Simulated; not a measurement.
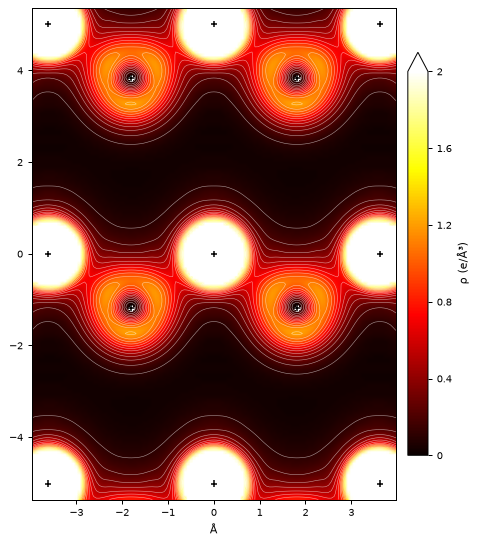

The valence pseudo-density on a plane through atoms (crosses mark nuclei in the plane).

Level of theory: Kohn-Sham DFT of a periodic cell, PBE, built-in PAW.

Candidates:
A. CoO, a = 3.02 Å, b = 3.02 Å, c = 4.21 Å, α = 90.00°, β = 90.00°, γ = 90.00°. Space group I4/mmm; spin-polarised.
B. MoSe2, a = 3.32 Å, b = 3.32 Å, c = 36.04 Å, α = 90.00°, β = 90.00°, γ = 120.00°. Space group P-3m1; a structure from a database of computed crystals, not necessarily the ambient phase.
C. CoS, a = 3.62 Å, b = 3.62 Å, c = 5.01 Å, α = 90.00°, β = 90.00°, γ = 90.00°. Space group P4/nmm; a structure from a database of computed crystals, not necessarily the ambient phase; not relaxed (largest force 0.9 eV/Å); computed pressure about 8 GPa in this cell; spin-polarised.

**Which system is this?**

Candidate C: CoS on the (010) plane of the conventional cell, which holds Co and S. Co–S (2.16 Å): ρ is about 0.71 e/Å³ halfway.

Cost: 3 timed runs behind this (PBE single point; inputs of 2 to 12 atoms) took 8.8 to 8.9 s of wall time each, on 2 to 4 threads of Intel Xeon Platinum 8259CL (Skylake/Cascade Lake). The hosts were shared, and the program was a development build.
